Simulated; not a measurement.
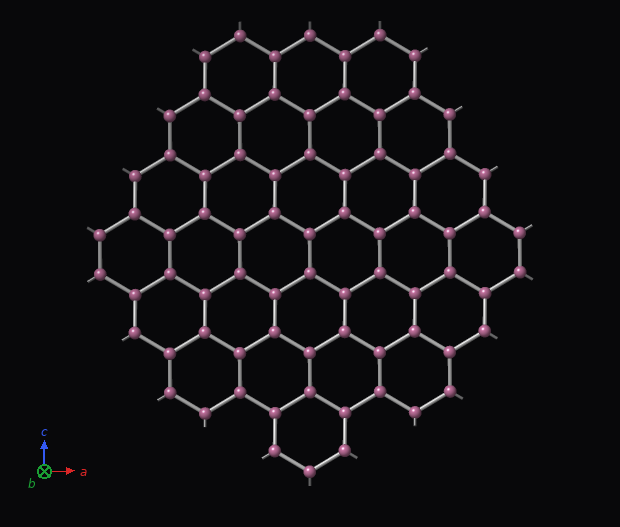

The picture shows a finite piece of the underlying net of a crystal structure, nodes on the atoms' positions. Nodes are coloured by topological kind. One layer is drawn. Short stubs are edges that leave the cut-out.

### Describe the net.

A uninodal 3-connected, two-periodic (layers) net. It is the hcb net, known from graphene.

### Give point symbol and coordination sequence.

6^3, sequence 3, 6, 9, 12, 15, 18.

The net was derived as follows. The compound is HoZn₂ (space group Imma, No. 74), taken as the input geometry of an electronic-structure calculation (not necessarily at equilibrium). Bonds are taken as Zn–Zn below 2.8 Å; Ho is left out of the net, as the electropositive filling of the structure. Atoms with one bond or none are removed and atoms with two bonds are replaced by edges, until no such atom is left. Zn is a 3-connected node.

Run time: the run behind this (6 atoms in its input) took 6.7 min of wall time on 2 threads (processor not recorded). The program was a development build.
